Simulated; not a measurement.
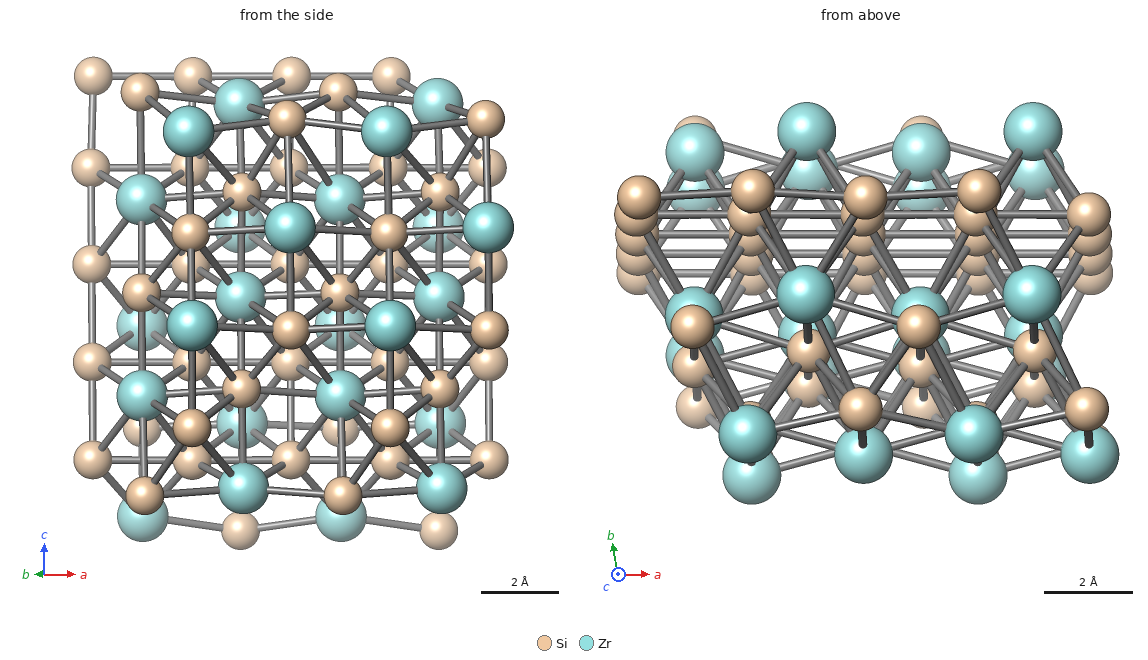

A ball-and-stick picture of a periodic slab, seen from the side and from above. The surface normal points up in side views; the vacuum is left out. 2×1 cells are drawn in the plane, with atoms at the edges repeated.

The cell holds 10 Zr, 20 Si. The slab was cut from bulk ZrSi2 (Cmcm).

Q: How far does the slab extend along the normal?

A: About 12 Å from the lowest to the highest atom.

Q: On which plane does the slab lie?

A: (1 1 1).

The calculation used an electronic-structure code, DFT PBEsol, scalar-relativistic, plane waves, PAW, with a kinetic-energy cutoff of 420 eV, the zone sampled with 7×5×1 points, Gaussian smearing of 0.1 eV, no spin polarisation.

Q: Give the work function of each face.

A: 4.47 eV at the top and 3.93 eV at the bottom.

Origin of the cell: a structure as deposited in the Crystallography Open Database, from which, or from its relaxed cell, a slab was cut. The atoms were relaxed in a fixed cell with DFT PBEsol, scalar-relativistic, plane waves, PAW.

The PBEsol relaxation behind this (30 atoms in its input) took 17 min (wall time) on 4 threads of Arm Neoverse V2, with a peak memory of 3.8 GiB. The host was shared with other jobs. The program was a development build.
